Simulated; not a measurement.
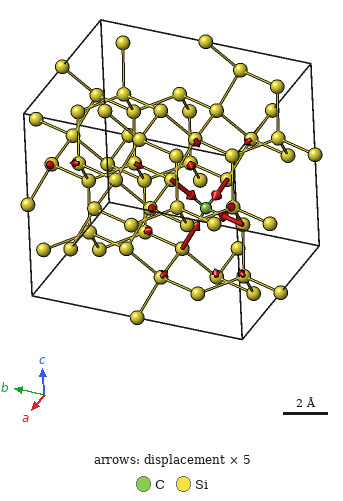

A relaxation of a defect cell of composition Si$_{47}$C. The starting structure is drawn; red arrows show the displacements, magnified 5 times.

A ball-and-stick model of the cell of the calculation (origin shifted), seen from a free direction.

Case: C on a Si site (f), charge +0, atoms relaxed at the host's cell.

Method: DFT PBE, scalar-relativistic, plane waves, PAW. Settings: plane-wave cutoff 420 eV; k-point mesh 2 × 2 × 2; occupations gaussian; smearing width 0.02 eV; mesh shifted by (0.5, 0.5, 0.5); no spin polarisation; atoms relaxed in a fixed cell; force threshold 0.025 eV/Å; at most 45 steps.

Question: What happened in the run?

Answer: The largest moves, 0.34 Å, are those of Si atoms. C stays in place. The lattice vectors keep their values. Among the contacts that change: C–Si 2.363 → 2.019 Å, C–Si 2.381 → 2.050 Å, Si–Si 2.363 → 2.426 Å, Si–Si 2.381 → 2.439 Å. Bond angles that change, for instance: Si–Si–Si 109.8° → 102.1°, Si–Si–Si 109.1° → 116.4°, Si–Si–Si 109.8° → 116.9°. Over 4 accepted moves (5 points after the start) the energy falls by 1.952 eV per cell of the calculation. Largest force component: 2.2 eV/Å at the start, 0.018 eV/Å at the end. 1 step only repeated the SCF at the same geometry. Cost: 88 s on 4 threads of Arm Neoverse V1 (shared host), peak memory 1.6 GiB.
